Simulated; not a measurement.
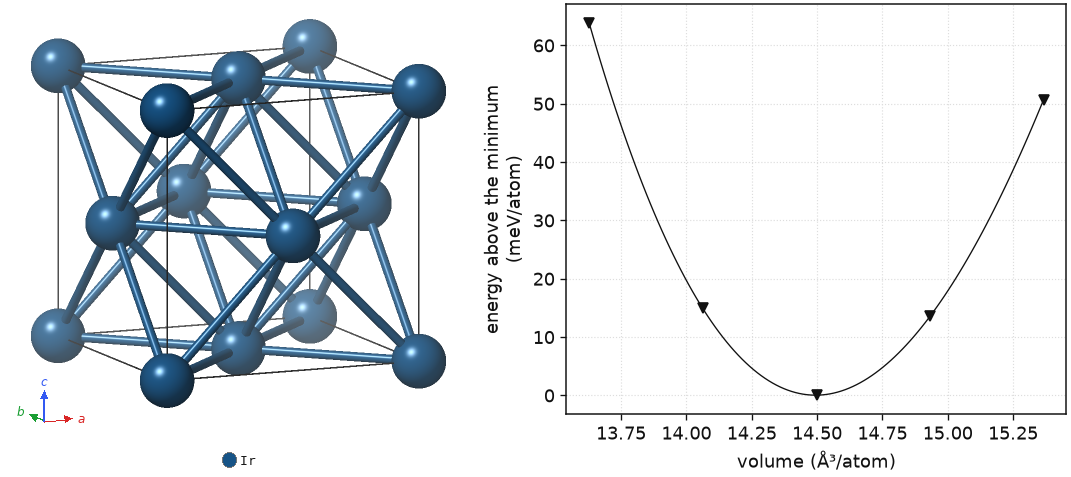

The plot gives the computed energy above the minimum against volume for Ir, space group Fm-3m (No. 225). The conventional cell is drawn beside the plot.

Starting cell:
```xyz
1
Lattice="0.0000 1.9353 1.9353 1.9353 0.0000 1.9353 1.9353 1.9353 0.0000" Properties=species:S:1:pos:R:3 pbc="T T T"
Ir    0.0000    0.0000    0.0000
```

How it was computed, with an electronic-structure code: third-order Birch-Murnaghan fit to density functional energies at scaled volumes of the given relaxed cell, shape and atoms relaxed at each volume (as far as symmetry leaves them free); energies count from the fitted minimum; plane waves with PAW datasets, Γ-centred k mesh. Level: PBE, no spin polarisation.

- wave cutoff: 420 eV
- k mesh: 18×18×18
- occupations: Gaussian
- smearing width: 0.1 eV

From this curve and the settings, what does the calculation give for the pressure at the same points?

The pressure falls from 25.17 GPa at volume 13.628 Å³/atom to −17.48 GPa at 15.367 Å³/atom, and changes sign near 14.50 Å³/atom.

| volume (Å³/atom) | pressure (GPa) |
| --- | --- |
| 13.628 | 25.17 |
| 14.063 | 11.43 |
| 14.498 | −0.02 |
| 14.933 | −9.56 |
| 15.367 | −17.48 |

Wall-clock times, where recorded: PBE single point (4 runs), 2.1 to 2.9 s each; PBE cell relaxation, 9.5 s. They ran on one thread of Arm Neoverse V1. The times give a sense of scale, and aren't a controlled comparison. The hosts were shared, so the times are rough. The program was a development build.
